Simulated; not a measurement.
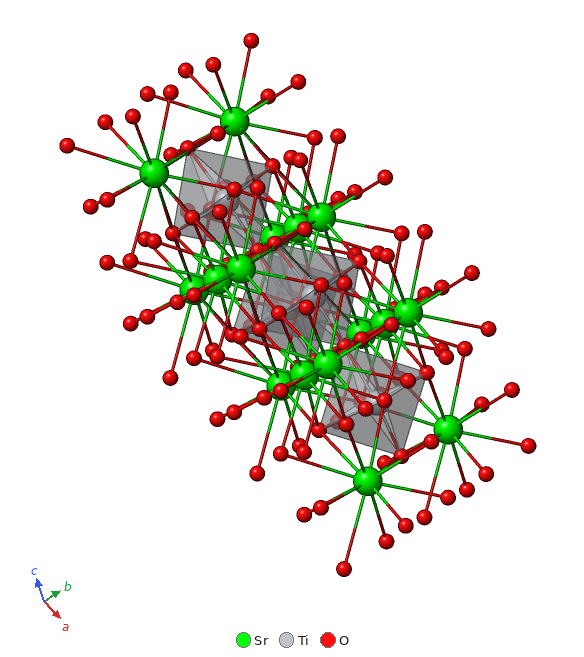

A polyhedral rendering, viewed slightly off an axis. A block of 2×1×1 cells is shown, with one unit cell in solid outline. Some atoms of the next cells are drawn as well.

The composition is SrTiO3.

What does the coordination shell of O look like?

Answer. Four Sr and two Ti in a distorted octahedral arrangement.

What surrounds each Sr atom?

Answer. Twelve O.

Describe the connectivity.

Answer. The bonds build a three-dimensional framework.

Which ideal structure underlies this cell?

Answer. It is a distorted form of a primitive cubic structure, space group Pm-3m (No. 221) within 0.45 Å: cubic perovskite.

How do the coordination polyhedra connect to each other, and what are they?

Answer. The polyhedra are TiO6 octahedra; they share corners.

Starting structure: a structure as deposited in the Crystallography Open Database. Earlier steps of the study may have refined or changed the cell and positions. It was set up as input for a calculation with the program.

Time and hardware: the PBE cell relaxation behind this (10 atoms in its input) was stopped at its time limit after 12 min of wall time on one thread of Intel Xeon at 2.7 GHz, with a peak memory of 0.88 GiB. The host was shared, so the time is rough. The program was a development build.
